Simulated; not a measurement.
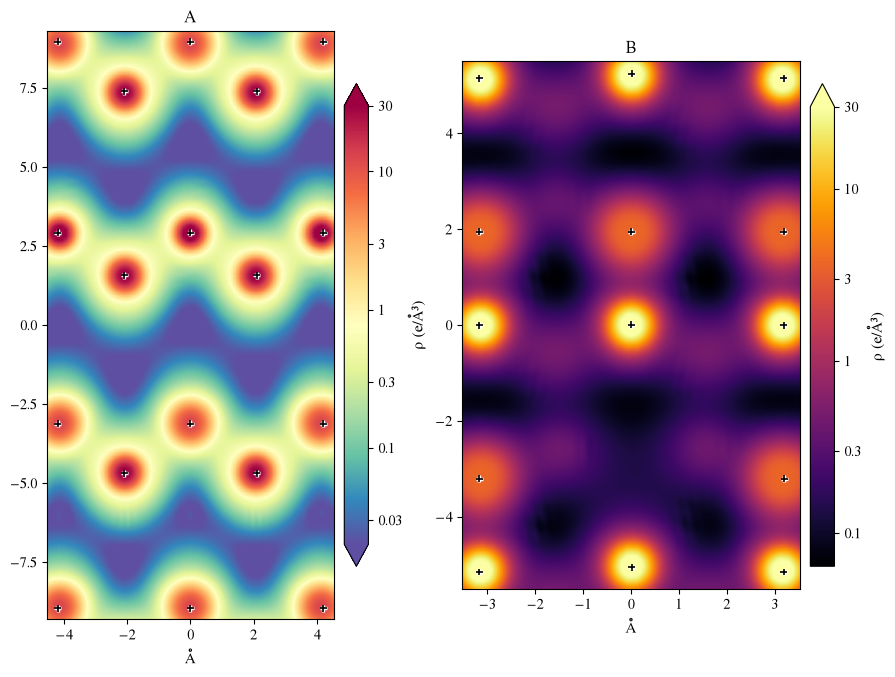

The valence pseudo-density of 2 systems, each on a plane through atoms (crosses mark nuclei in the plane).

These are results of DFT PBEsol, scalar-relativistic, plane waves, PAW, not measurements.

System 1: Ga8N7, the (110) plane of the conventional cell. Space group P1; a generated structure, not necessarily the stable one; computed without spin polarisation.

```
CELL_PARAMETERS angstrom
3.18253 0.00017 5.15454
3.18470 0.00198 -5.15588
-3.18175 5.50774 -0.00029
ATOMIC_POSITIONS crystal
Ga 0.15741 0.16297 0.33048
Ga 0.66551 0.67160 0.33225
Ga 0.66493 0.67384 0.84395
Ga 0.16608 0.16581 0.83487
Ga 0.08151 0.58439 0.16664
Ga 0.59240 0.07720 0.16958
Ga 0.58229 0.08557 0.66827
Ga 0.08081 0.58417 0.66801
N 0.85346 0.47890 0.33297
N 0.35401 0.97847 0.33294
N 0.35711 0.97769 0.83678
N 0.85217 0.48087 0.83485
N 0.26978 0.39573 0.16716
N 0.77047 0.89553 0.66910
N 0.26873 0.39372 0.66704
```

System 2: In2GaAs3, the (010) plane of the conventional cell. Space group I-4m2; a structure from a database of computed crystals, not necessarily the ambient phase.

Q: Match each panel to its system.

A: Panel A is system 2, In2GaAs3: the plane holds In, Ga and As. Ga–As (2.49 Å): the density is about 0.46 e/Å³ at the midpoint. Panel B is system 1, Ga8N7: the plane holds Ga and N. Ga–N (1.94 Å): the density is about 0.76 e/Å³ at the midpoint.

Run time: one of the runs behind this, the PBEsol single point (15 atoms in its input), needed 74 s of wall time on 4 threads of Intel Xeon Platinum 8375C (Ice Lake), with a peak memory of 1.7 GiB. The command was `dft run input.yaml --threads 4 --pin off --max-ram 9216MiB --backend cpu --events-out ev --progress --plain --runs-dir out`. The host was shared with other jobs. The program was a development build.
